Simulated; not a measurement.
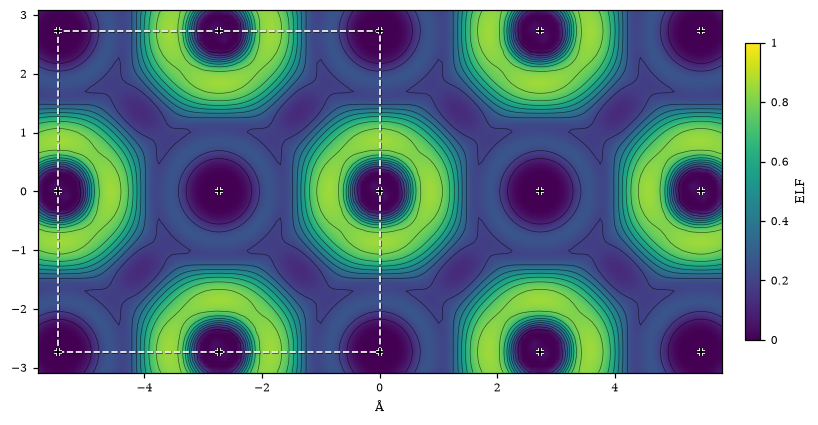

The electron localisation function on a plane through atoms (crosses mark nuclei in the plane).

These are results of DFT PBE+D3(BJ), scalar-relativistic, plane waves, PAW, not measurements.

Candidates:
A. In₁₆P₁₆H₄CS (slab), a = 7.73 Å, b = 10.94 Å, c = 26.61 Å, α = 90.00°, β = 90.00°, γ = 90.00°. Relaxed with some atoms held in place (force components of up to 0.7 eV/Å remain on those).
B. InP, a = 5.47 Å, b = 5.47 Å, c = 5.47 Å, α = 90.00°, β = 90.00°, γ = 90.00°. Space group Fm-3m.

> Which system is this?

Candidate B: InP on the (010) plane of the conventional cell, which holds In and P. In–P (2.73 Å): the ELF peaks at about 0.85 in the valence shell of P, 0.9 Å from its nucleus, and drops to about 0.20 between the two atoms.

Time and hardware: of two timed runs behind this, the shorter took 4.3 s of wall time and the longer 26 min, on 4 threads of Arm Neoverse V1 or Intel Xeon 6975P-C (Granite Rapids). Shared hosts; development build.
